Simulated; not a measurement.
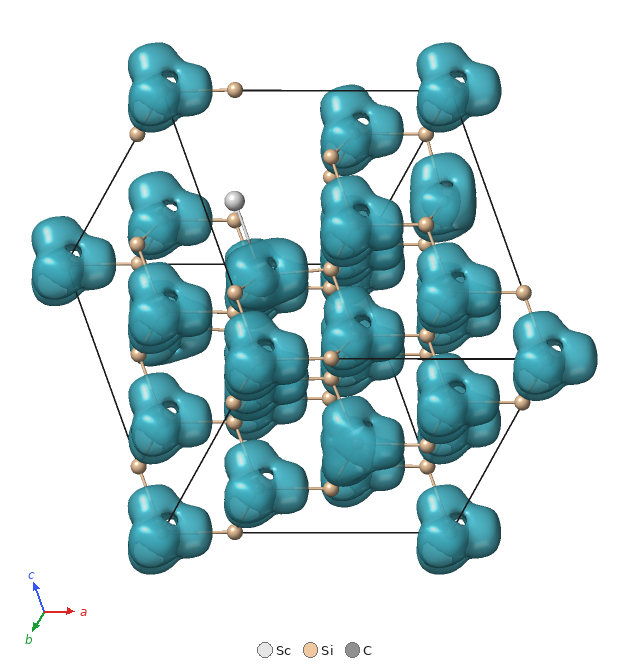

The picture shows: ScSi15C16 (cell charge −1, with a compensating background) (cell with a defect). Isosurface of the ELF at 0.7 (cyan), seen at an oblique angle. Only the valence region is drawn (cores and ρ < 0.01 e/Å³ removed). Sticks mark near contacts.

Method: DFT PBEsol, scalar-relativistic, plane waves, PAW.

Core electrons are frozen (PAW), and the valence fields are smoothed inside the atomic spheres.

What do the ELF domains correspond to?

The surface consists of 16 regions on C in which the atom's valence shell and bonds are merged, counted in one cell of 32 atoms. Regions shared between cells count once.

Values along some short contacts:
Si–C (1.83 Å): the ELF peaks at about 0.90 between the atoms: localised, covalent bonding. Sc–C (2.09 Å): the ELF peaks at about 0.85 in the valence shell of C, 0.7 Å from its nucleus, and is about 0.35 at the midpoint.

Does the calculation give a band gap?

It is gapped, with a Kohn–Sham gap of 2.0 eV at the computed k-points, an upper bound to the gap of this method.

Time and hardware: the PBEsol relaxation behind this (32 atoms in its input) needed 12 s on 8 threads of Arm Neoverse N1, with a peak memory of 0.71 GiB. Launch command: `dft run input.yaml --threads 8 --pin off --max-ram 16384MiB --backend cpu --events-out ev --progress --plain --runs-dir out`. The host was shared, so the time is rough. The program was a development build.
